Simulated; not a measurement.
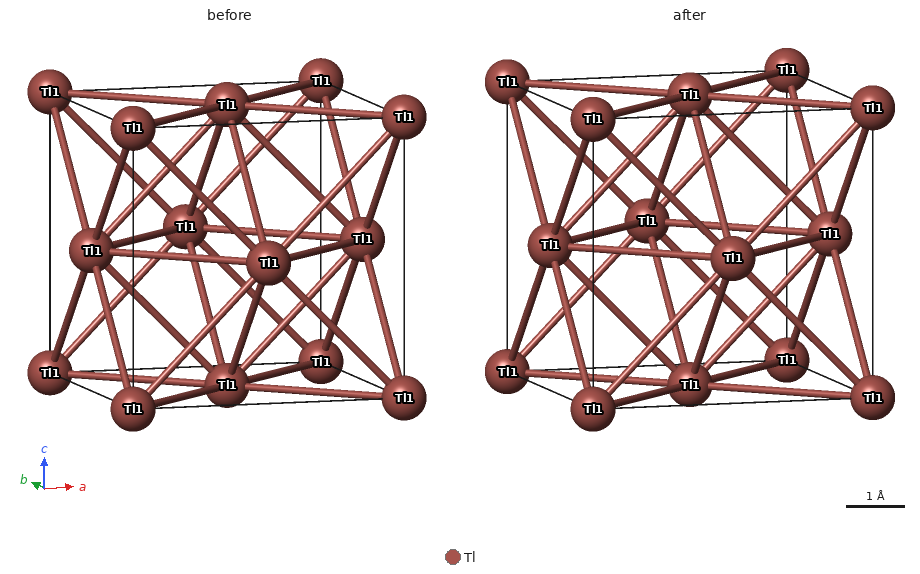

Left: a symmetric starting cell of Tl. Right: the same structure after one change, at the same scale. The picture is a ball-and-stick view of the conventional cell (4 times the calculation's cell), seen slightly off an axis. Lengths and directions refer to the drawn axes.

Theory: DFT PBE, scalar-relativistic, plane waves, PAW. (plane-wave cutoff 420 eV; k-point mesh 14 × 14 × 14; occupations gaussian; smearing width 0.1 eV; no spin polarisation)

Q: What was changed?

A: All lengths are scaled by +3.2 % (volume +9.9 %), the atoms keeping their fractional coordinates. No relaxation follows. The starting cell wasn't computed here and needn't be at equilibrium, so the pressure needn't be due to the change alone.

Q: And its effect?

A: The pressure is −1.3 GPa (not all of it need come from the change, since the unchanged cell can be under pressure at this level too). All forces vanish by symmetry. Some distances before and after: Tl–Tl 3.488 → 3.599 Å. The space group stays Fm-3m (No. 225).

Time and hardware: the PBE single point behind this needed 7.1 s on one thread (processor not recorded). Command: `dft run input.yaml --threads 1 --pin off --max-ram 1331MiB --backend cpu --events-out ev --progress --plain --runs-dir out`. The program was a development build.
